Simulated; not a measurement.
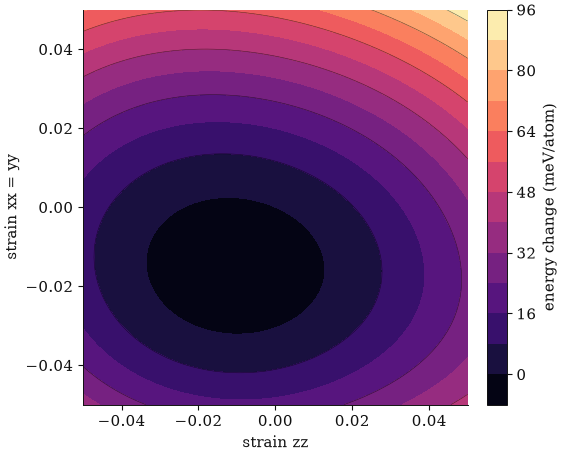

The figure shows the map of the energy change over strain zz and strain xx = yy.

How it was computed, with an electronic-structure code: biaxial strain in the xy plane and strain along z of a crystal, fractional coordinates fixed, by plane-wave density functional theory with PAW datasets, free energies less that of the undisturbed cell, pressure positive in compression. Level: PBE, no spin polarisation.

### For which of these solids was it computed?
A. Pd, Fm-3m (No. 225), 14.7 Å³/atom
B. Be, P6_3/mmc (No. 194), 8.2 Å³/atom
C. CsPbBr₃, Pm-3m (No. 221), 40.5 Å³/atom

B, Be: energy change from −2.48 meV/atom to 93.34 meV/atom. The others give: Pd, energy change from −13 meV/atom to 368 meV/atom; CsPbBr₃, energy change from −12 meV/atom to 137 meV/atom.

For Be, limits of the calculation: reference crystal is not relaxed.

For CsPbBr₃, limits of the calculation: reference crystal is not relaxed.

For Pd, limits of the calculation: reference crystal is not relaxed.

Cost: 73 of the runs behind this (PBE single point) took 2.5 to 18 s of wall time each (median 6.6 s), on one thread of Arm Neoverse V1. The hosts were shared, so the times are rough. The program was a development build.
